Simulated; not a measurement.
GdCu$_{2}$: density-of-states calculation (part 2 of 3)

The same run, continued: GdCu$_{2}$ (disordered cell, 18 atoms in the cell); DFT PBE, scalar-relativistic, plane waves, PAW, spin-polarised; cutoff 420 eV, 2×2×2 k-mesh, Gaussian smearing of 0.05 eV, collinear spins. The structure derives from a Materials Project entry. It belongs to a series of runs on one base structure; here: the glass on a finer mesh.

Geometry of the input (Å; fractional positions):
```
6.9861  0.0000  0.0000
0.0000  6.9861  0.0000
0.0000  0.0000  6.9861
Cu 0.2670  0.3554  0.2679
Cu 0.5873  0.5310  0.2160
Cu 0.1193  0.5101  0.5530
Cu 0.7623  1.0104  0.8016
Cu 0.4240  -0.0029  0.8648
Cu 0.6651  0.8532  0.1123
Cu 0.6468  0.2042  0.0890
Cu 0.1145  0.7915  0.7625
Cu 0.3955  0.0250  0.2484
Cu 0.9076  0.3672  0.2987
Cu 0.2607  0.7035  0.2551
Cu 0.9202  0.7136  0.3121
Gd 0.8590  0.5170  0.9098
Gd 0.5757  0.2632  0.5242
Gd 0.3543  0.4952  0.8996
Gd 0.0499  0.0413  0.0608
Gd 0.0741  0.0645  0.5159
Gd 0.5671  0.7668  0.5294
```

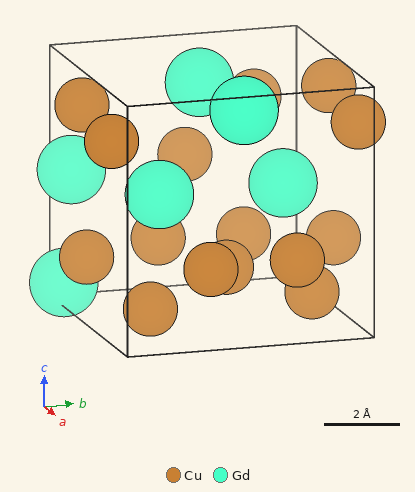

The structure as given in the input (spheres-only view of the cell of the calculation, seen slightly off an axis).

## What the program printed, continued
```
SCF iter   1: F=—  HF=-135496.263296 eV  |F-HF|=—  |Δ(HF+E_count)|=         —  Δρ=1.48e-2 (↑6.79e-3 ↓1.48e-2)  dr2=2.80e0  dr2_m=1.35e-1  M=42.766 μB ∫|m|=42.902 μB  β_m=0.30  ethr=8.37e-4  ⟨swp⟩=6.9  Hψ=23390  notcnv=0  defer=1
preconditioner: auto → Kerker (q_TF=auto, 2.722 Å⁻¹)  [metal: Δε(μ)=0.006 eV  Ē_g=14.807 eV  σ=0.050 eV  W_gap=0.06  n_scr=122 (ndim 8)  ℏωp=30.4 eV  f_vac=0.000  D(μ)=21.17/eV (n_scr^D=202)]
spin=Collinear: Kerker preconditioning applied to the charge; magnetization (m = ρ↑ − ρ↓) channel mixes plain (no charge-response kernel on spin).
SCF iter   2: F=—  HF=-135496.144521 eV  |F-HF|=—  |Δ(HF+E_count)|=   1.19e-1  Δρ=6.08e-3 (↑6.08e-3 ↓5.41e-3)  dr2=5.79e-1  dr2_m=2.90e-2  M=43.610 μB ∫|m|=43.696 μB  β_m=0.29  ethr=8.35e-4  ⟨swp⟩=2.6  Hψ=7681  notcnv=0  defer=578
SCF iter   3: F=—  HF=-135496.093984 eV  |F-HF|=—  |Δ(HF+E_count)|=   5.05e-2  Δρ=3.97e-3 (↑3.97e-3 ↓3.84e-3)  dr2=5.21e-1  dr2_m=1.64e-2  M=43.651 μB ∫|m|=43.731 μB  β_m=0.41  ethr=1.72e-4  ⟨swp⟩=2.5  Hψ=6217  notcnv=0  defer=1554
SCF iter   4: F=—  HF=-135496.076505 eV  |F-HF|=—  |Δ(HF+E_count)|=   1.75e-2  Δρ=2.72e-3 (↑2.36e-3 ↓2.72e-3)  dr2=8.49e-2  dr2_m=2.90e-3  M=44.120 μB ∫|m|=44.187 μB  β_m=0.41  ethr=1.55e-4  ⟨swp⟩=2.6  Hψ=5812  notcnv=0  defer=1554
SCF iter   5: F=—  HF=-135496.074494 eV  |F-HF|=—  |Δ(HF+E_count)|=   2.01e-3  Δρ=1.80e-3 (↑1.18e-3 ↓1.80e-3)  dr2=4.48e-2  dr2_m=3.34e-3  M=44.366 μB ∫|m|=44.432 μB  β_m=0.48  ethr=2.53e-5  ⟨swp⟩=2.0  Hψ=5461  notcnv=0  defer=1554
SCF iter   6: F=—  HF=-135496.081050 eV  |F-HF|=—  |Δ(HF+E_count)|=   6.56e-3  Δρ=1.88e-3 (↑1.03e-3 ↓1.88e-3)  dr2=3.14e-2  dr2_m=2.34e-3  M=44.506 μB ∫|m|=44.575 μB  β_m=0.55  ethr=1.33e-5  ⟨swp⟩=2.0  Hψ=4770  notcnv=0  defer=1554
SCF iter   7: F=—  HF=-135496.085962 eV  |F-HF|=—  |Δ(HF+E_count)|=   4.91e-3  Δρ=1.53e-3 (↑8.64e-4 ↓1.53e-3)  dr2=2.60e-2  dr2_m=1.13e-3  M=44.616 μB ∫|m|=44.686 μB  β_m=0.47  ethr=9.35e-6  ⟨swp⟩=2.2  Hψ=6504  notcnv=0  defer=1555
SCF iter   8: F=—  HF=-135496.086278 eV  |F-HF|=—  |Δ(HF+E_count)|=   3.15e-4  Δρ=6.88e-4 (↑4.47e-4 ↓6.88e-4)  dr2=5.61e-3  dr2_m=2.63e-4  M=44.702 μB ∫|m|=44.775 μB  β_m=0.56  ethr=7.73e-6  ⟨swp⟩=2.0  Hψ=5599  notcnv=0  defer=1555
SCF iter   9: F=—  HF=-135496.087181 eV  |F-HF|=—  |Δ(HF+E_count)|=   9.03e-4  Δρ=6.15e-4 (↑4.03e-4 ↓6.15e-4)  dr2=4.09e-3  dr2_m=1.55e-4  M=44.739 μB ∫|m|=44.812 μB  β_m=0.59  ethr=1.67e-6  ⟨swp⟩=2.0  Hψ=5473  notcnv=0  defer=1552
SCF iter  10: F=—  HF=-135496.087802 eV  |F-HF|=—  |Δ(HF+E_count)|=   6.22e-4  Δρ=4.00e-4 (↑1.98e-4 ↓4.00e-4)  dr2=1.50e-3  dr2_m=7.40e-5  M=44.792 μB ∫|m|=44.865 μB  β_m=0.62  ethr=1.22e-6  ⟨swp⟩=2.0  Hψ=5215  notcnv=0  defer=1552
SCF iter  11: F=—  HF=-135496.088052 eV  |F-HF|=—  |Δ(HF+E_count)|=   2.50e-4  Δρ=3.80e-4 (↑2.25e-4 ↓3.80e-4)  dr2=1.41e-3  dr2_m=4.54e-5  M=44.816 μB ∫|m|=44.889 μB  β_m=0.51  ethr=4.47e-7  ⟨swp⟩=2.0  Hψ=5445  notcnv=0  defer=1552
SCF iter  12: F=—  HF=-135496.087975 eV  |F-HF|=—  |Δ(HF+E_count)|=   7.71e-5  Δρ=1.43e-4 (↑9.94e-5 ↓1.43e-4)  dr2=2.74e-4  dr2_m=1.19e-5  M=44.839 μB ∫|m|=44.912 μB  β_m=0.75  ethr=4.21e-7  ⟨swp⟩=2.0  Hψ=5455  notcnv=0  defer=1552
SCF iter  13: F=—  HF=-135496.088165 eV  |F-HF|=—  |Δ(HF+E_count)|=   1.91e-4  Δρ=2.55e-4 (↑2.21e-4 ↓2.55e-4)  dr2=6.24e-4  dr2_m=6.49e-6  M=44.857 μB ∫|m|=44.929 μB  β_m=0.59  ethr=8.15e-8  ⟨swp⟩=2.0  Hψ=6206  notcnv=0  defer=1557  recentre
SCF iter  14: F=—  HF=-135496.088094 eV  |F-HF|=—  |Δ(HF+E_count)|=   7.17e-5  Δρ=9.38e-5 (↑8.54e-5 ↓9.38e-5)  dr2=1.08e-4  dr2_m=3.13e-6  M=44.861 μB ∫|m|=44.934 μB  β_m=0.58  ethr=8.15e-8  ⟨swp⟩=2.0  Hψ=5808  notcnv=0  defer=1557
SCF iter  15: F=—  HF=-135496.088066 eV  |F-HF|=—  |Δ(HF+E_count)|=   2.82e-5  Δρ=7.93e-5 (↑7.24e-5 ↓7.93e-5)  dr2=9.00e-5  dr2_m=1.47e-6  M=44.864 μB ∫|m|=44.936 μB  β_m=0.51  ethr=3.21e-8  ⟨swp⟩=2.0  Hψ=4625  notcnv=0  defer=1557
SCF iter  16: F=—  HF=-135496.088587 eV  |F-HF|=—  |Δ(HF+E_count)|=   5.22e-4  Δρ=3.85e-5 (↑3.56e-5 ↓3.85e-5)  dr2=1.84e-5  dr2_m=5.75e-7  M=44.861 μB ∫|m|=44.934 μB  β_m=0.58  ethr=2.68e-8  ⟨swp⟩=2.1  Hψ=5541  notcnv=0  defer=1557
SCF iter  17: F=—  HF=-135496.088590 eV  |F-HF|=—  |Δ(HF+E_count)|=   2.54e-6  Δρ=3.96e-5 (↑2.51e-5 ↓3.96e-5)  dr2=1.36e-5  dr2_m=5.45e-7  M=44.858 μB ∫|m|=44.931 μB  β_m=0.53  ethr=5.49e-9  ⟨swp⟩=2.0  Hψ=4972  notcnv=0  defer=1557
SCF iter  18: F=—  HF=-135496.088589 eV  |F-HF|=—  |Δ(HF+E_count)|=   9.50e-7  Δρ=1.96e-5 (↑1.30e-5 ↓1.96e-5)  dr2=3.51e-6  dr2_m=1.63e-7  M=44.858 μB ∫|m|=44.931 μB  β_m=0.50  ethr=4.06e-9  ⟨swp⟩=2.0  Hψ=4958  notcnv=0  defer=1557
SCF iter  19: F=—  HF=-135496.088589 eV  |F-HF|=—  |Δ(HF+E_count)|=   8.43e-8  Δρ=1.23e-5 (↑1.12e-5 ↓1.23e-5)  dr2=1.46e-6  dr2_m=3.29e-8  M=44.858 μB ∫|m|=44.930 μB  β_m=0.42  ethr=1.05e-9  ⟨swp⟩=2.0  Hψ=4993  notcnv=0  defer=1557
SCF iter  20: F=—  HF=-135496.088589 eV  |F-HF|=—  |Δ(HF+E_count)|=   9.44e-8  Δρ=4.15e-6 (↑3.24e-6 ↓4.15e-6)  dr2=1.69e-7  dr2_m=1.01e-8  M=44.858 μB ∫|m|=44.931 μB  β_m=0.69  ethr=4.34e-10  ⟨swp⟩=2.0  Hψ=5008  notcnv=0  defer=1557
SCF iter  21: F=—  HF=-135496.088589 eV  |F-HF|=—  |Δ(HF+E_count)|=   5.88e-8  Δρ=4.27e-6 (↑3.22e-6 ↓4.27e-6)  dr2=1.49e-7  dr2_m=3.44e-9  M=44.859 μB ∫|m|=44.931 μB  β_m=0.72  ethr=2.98e-11  ⟨swp⟩=14.8  Hψ=36986  notcnv=0
SCF iter  22: F=—  HF=-135496.088589 eV  |F-HF|=—  |Δ(HF+E_count)|=   1.56e-8  Δρ=4.12e-6 (↑3.90e-6 ↓4.12e-6)  dr2=1.60e-7  dr2_m=1.61e-9  M=44.859 μB ∫|m|=44.931 μB  β_m=0.54  ethr=4.43e-11  ⟨swp⟩=2.0  Hψ=5837  notcnv=0
SCF iter  23: F=-135496.088589 eV  HF=-135496.088589 eV  |F-HF|=2.69e-8  |Δ(HF+E_count)|=   1.83e-8  Δρ=1.57e-6 (↑1.52e-6 ↓1.57e-6)  dr2=2.77e-8  dr2_m=5.17e-10  M=44.859 μB ∫|m|=44.931 μB  ethr=2.98e-11  ⟨swp⟩=6.1  Hψ=21389  notcnv=0
SCF 1 converged in 23 iterations: F = -135496.088589 eV  dr2 = 2.77e-8
  greatest PAW one-centre occupation: 1.000 electrons in one spin orbital (limit 2), on the Cu atom at site 4 (counted from 0), in its partial waves of l = 0
SCF converged after 23 iterations
Magnetization: 44.8586 μB (190.4293 up, 145.5707 down)
Absolute magnetization: 44.9534 μB (∫|ρ↑−ρ↓|, with the PAW one-centre terms)
Spin contamination: 0.1737 ħ² per cell (⟨S²⟩ above its minimum at these occupations)
Per-site moments (μB) at R_I (Å): [(0.024028318226219793, 1.0040392570631929), (0.033795801832614894, 1.0009269783766936), (0.019206601854383876, 1.0110037104067089), (0.02490300542377437, 0.9925645738599927), (0.021117546609169584, 0.9925645738599927), (0.02283988377172459, 1.0009269783766936), (0.020669980903205622, 1.0012207277773513), (0.027303594500802743, 1.0110037104067089), (0.02722825071056437, 1.001181821957776), (0.02530354695230501, 0.9997781709354681), (0.01074281147170496, 0.9954765680897809), (0.012391162723823821, 0.9954765680897809), (7.0691500899814645, 1.1609257011295269), (7.083113104168221, 1.1714234989992196), (7.069816454654886, 1.1371806191177272), (6.962878557532252, 1.1194212293955448), (6.91907379225676, 1.0668061545600176), (7.024936509085063, 1.131812395786512)]
Free energy (F): -135496.088589 eV
Harris-Foulkes:  -135496.088589 eV  (|F-HF|=2.69e-8)
Internal energy: -135496.069604 eV  (E = F + TS)
E sigma→0 (E₀):  -135496.079096 eV
Entropy (-TS):   -0.018985 eV (-1.055 meV/atom)
Fermi energy:    14.080779 eV
--- Per-component energies (eV) ---
  E_band       = -4968.847884
  E_kinetic    = 6023.044229
  E_local      = -74067.440570  (includes V_loc(G=0)·N_el)
  E_nonlocal   = 6389.586151
  E_hartree    = 32803.044258
  E_xc         = -2475.576565
  E_vxc        = -2905.834168  (∫ρ·V_xc dr)
  E_paw        = -58633.998053  (= ΣΔE_a)
  E_vpaw       = -6014.318798  (= ΣTr[D̂ρ^β])
  E_aug_tail   = 0.003420  (compensation charges beyond the density's cutoff)
  E_ewald      = -45534.732474
  E_smearing   = -0.018985  (= −TS)
  E_closure    = -0.000000  (closes the sum)
  Σ components = -135496.088589   (vs F -135496.088589, Δ=0.00e0)
--- Forces (eV/Å), atoms counted from 1 ---
  atom   1  Cu    -0.03854328    -0.09082887     0.00131697
  atom   2  Cu     0.23473053    -0.15035983     0.18659019
  atom   3  Cu     0.01120046     0.07660954    -0.26404446
  atom   4  Cu     0.23783651    -0.07382095    -0.20883947
  atom   5  Cu    -0.36484969    -0.00008784    -0.00427600
  atom   6  Cu    -0.14453981    -0.21269775    -0.13167437
  atom   7  Cu    -0.03692095     0.20529248    -0.09605133
  atom   8  Cu     0.23447688    -0.27603545     0.11448079
  atom   9  Cu     0.08838297    -0.02192748    -0.07231344
  atom  10  Cu    -0.16792780     0.06324451    -0.04756885
  atom  11  Cu     0.00160541     0.07966468     0.00583118
  atom  12  Cu    -0.15109045    -0.08063162     0.06577807
  atom  13  Gd     0.17118878     0.10560720    -0.47179053
  atom  14  Gd     0.16089647    -0.07021117     0.12821127
  atom  15  Gd    -0.04732991    -0.22891757     0.17360676
  atom  16  Gd    -0.19253736    -0.00152205    -0.12085578
  atom  17  Gd     0.11662658     0.51158818     0.34635486
  atom  18  Gd    -0.11320355     0.16506309     0.39522056
  max |Σ_I F_I| component: 2.91e-5 eV/Å
--- Stress (GPa, compression-positive) ---
        1.121272      -0.365470      -0.341853
       -0.365470       2.884285      -0.736058
       -0.341853      -0.736058       3.035720
  P = ⅓ Tr σ = 2.3471 GPa (23.471 kbar)
--- Band table (eV; the first three rows and the last of 16) ---
  k-point 0 ↑: bands = ["-99.0151", "-99.0129", "-98.9908", "-98.8616", "-98.8330", "-98.8273", "-98.7057", "-98.6378", "-98.6243", "-98.6127", ... 84 levels left out ..., "9.4198", "9.4255", "9.4286", "9.4316", "9.4346", "9.4414", "9.4462", "9.4520", "9.4546", "9.4582", "9.4656", "9.4774", "9.4831", "9.4910", "9.4956", "9.5165", "9.5339", "9.5535", "9.5878", "9.6105", "9.6291", "9.6303", "9.6369", "9.6490", "9.6630", "9.7439", "9.8179", "9.9398", "9.9866",
      "10.0063", "10.0737", "10.1168", "10.1687", "10.1859", "10.1960", "10.2592", "10.3134", "10.3664", "10.4236", "10.4523", "10.4571", "10.5027", "10.5108", "10.5469", "10.5910", "10.6375", "10.6598", "10.6894", "10.7241", "10.7631", "10.7866", "10.8012", "10.8233", "10.8536", "10.8761", "10.9531", "10.9867", "11.0040", "11.0197", "11.0802", "11.1550", "11.2039", "11.2439", "11.2990", "11.3170", "11.3827", "11.3930", "11.4293", "11.4666",
      "11.4964", "11.5279", "11.5645", "11.6034", "11.6285", "11.6477", "11.6607", "11.6999", "11.7376", "11.7583", "11.8270", "11.8791", "11.9093", "11.9905", "12.0176", "12.0294", "12.1026", "12.1539", "12.3319", "12.4389", "12.5555", "12.7154", "12.9118", "13.0272", "13.0442", "13.3189", "13.8279", "14.2707", "14.4234", "14.5529", "14.6980", "14.9097", "15.0573", "15.3737", "15.5044", "15.6000", "15.7625", "16.0204", "16.0542", "16.1584",
      "16.4424", "16.8112", "17.0830", "17.1219", "17.3167", "17.3541", "17.4304", "17.5567", "17.7734", "17.8767", "18.1071", "18.2240", "18.6094", "18.8820", "18.9415", "19.1964", "19.4029", "19.8705", "19.9485", "20.2544", "20.4119", "20.8071", "21.0212", "21.1815", "21.3245", "21.3940", "21.5744", "21.7050", "21.8103", "22.4247", "22.5357", "22.9361", "23.0553", "23.2447", "23.6877", "23.8758", "24.1254", "24.2647", "24.3912", "24.4730",
      "24.6200", "24.8526", "25.0024", "25.1874", "25.7109", "25.7459", "25.8032", "25.9877", "26.2732", "26.3772", "26.4667", "26.5820", "26.8686", "27.0649", "27.2104", "27.3302", "27.5966", "27.8097", "28.0362", "28.2471", "28.4752", "28.8064", "28.8938", "29.0470", "29.1848", "29.3383", "29.5798", "29.7801", "29.8556", "30.0609", "30.2680", "30.4051", "30.4815", "30.7057", "30.7838", "31.1215", "31.1954", "31.3304", "31.5373", "31.7894",
      "31.9684", "32.0895", "32.2115", "32.4934", "32.7580", "32.8821", "33.2546", "33.3613", "33.6257", "33.7438", "33.8648"]
```

Run time: the PBE single point behind this (18 atoms in its input) took 52 s of wall time on 8 threads of Arm Neoverse V2, with a peak memory of 3.4 GiB. Launch command: `dft run input.yaml --threads 8 --pin off --max-ram 14336MiB --backend cpu --events-out ev --progress --plain --runs-dir out`. The host was shared, so the time is rough. The program was a development build.
